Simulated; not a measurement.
## Electronic structure of SmS in real space

```cif
data_structure
_symmetry_space_group_name_H-M 'P 1'
_symmetry_Int_Tables_number 1
_cell_length_a 5.8800
_cell_length_b 5.8800
_cell_length_c 5.8800
_cell_angle_alpha 90.000
_cell_angle_beta 90.000
_cell_angle_gamma 90.000
_cell_volume 203.30
loop_
_atom_site_label
_atom_site_type_symbol
_atom_site_fract_x
_atom_site_fract_y
_atom_site_fract_z
_atom_site_occupancy
Sm1 Sm 0.50000 0.00000 0.00000 1
Sm2 Sm 0.00000 0.50000 0.00000 1
Sm3 Sm 0.00000 0.00000 0.50000 1
Sm4 Sm 0.50000 0.50000 0.50000 1
S1 S 0.00000 0.00000 0.00000 1
S2 S 0.50000 0.50000 0.00000 1
S3 S 0.50000 0.00000 0.50000 1
S4 S 0.00000 0.50000 0.50000 1
```

Space group Fm-3m; the SCF solution may not be the lowest one; no Hubbard U on the f states and no spin–orbit coupling; the program warned that an open shell was started evenly filled; spin-polarised.

These are results of an electronic-structure code, Kohn-Sham DFT of a periodic cell, PBE, built-in PAW large core, not measurements.

In a PAW calculation such maps are meaningful between the atoms, not at the nuclei.

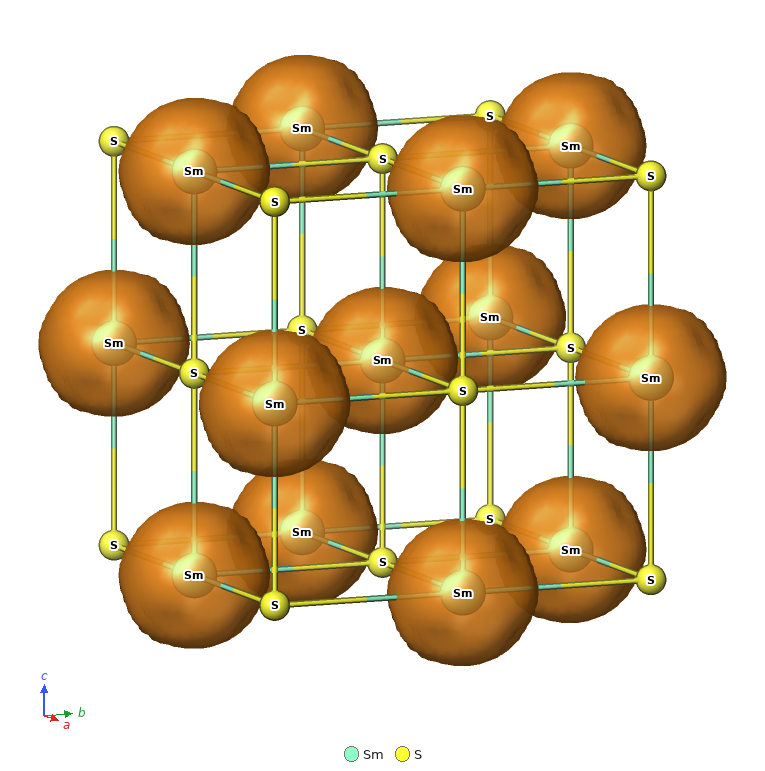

Figure 1. Isosurface of the spin density (up minus down) at +0.08 e/Å³ (orange), seen slightly off an axis. Sticks mark near contacts.

**Where is the spin, and how is it ordered?**

The spin density sits on Sm: +5.7 μB (×4) in one cell of 8 atoms, with smaller moments on S (up to −0.06 μB): parallel moments, as they must be, since the calculation's own cell holds one magnetic site. The cell of the calculation (2 atoms) carries 5.9 μB of net spin moment.

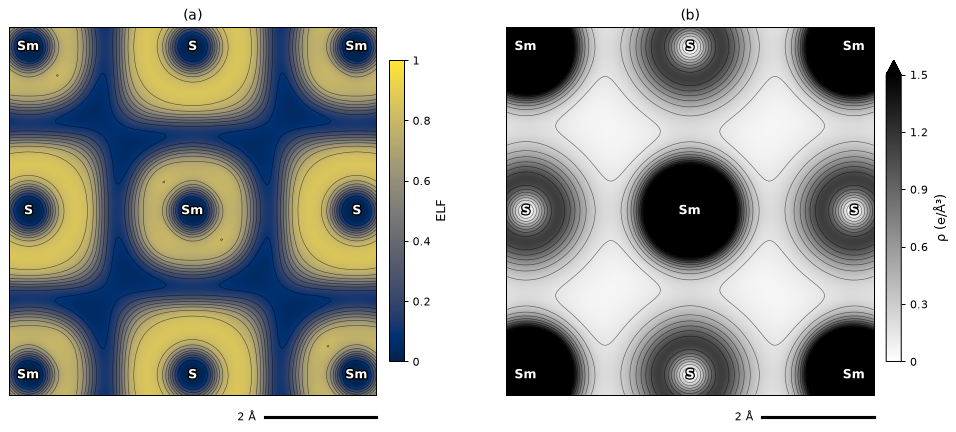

Figure 2. (a) electron localisation function; (b) valence charge density (pseudo) on the (010) plane of the conventional cell.

**What do the fields say about this system?**

- The section cuts through Sm and S sites.
- Sm–S (2.94 Å): ρ is about 0.21 e/Å³ halfway; the ELF peaks at about 0.85 in the valence shell of S, 0.8 Å from its nucleus, and drops to about 0.10 between the two atoms (no shared electron pair shows on this line).
- Between the atoms the lowest density in this plane is 0.06 e/Å³.
- The features right at Sm lie inside the PAW spheres, where the map follows smoothed inner orbitals and isn't to be read closely.

The PBE band structure behind this (2 atoms in its input) took 9 s of wall time on 2 threads of Arm Neoverse V1, with a peak memory of 0.38 GiB. Launch command: `dft run input.yaml --threads 2 --pin off --max-ram 5120MiB --backend cpu --events-out ev --progress --plain --runs-dir out`. The host was shared with other jobs. The program was a development build.
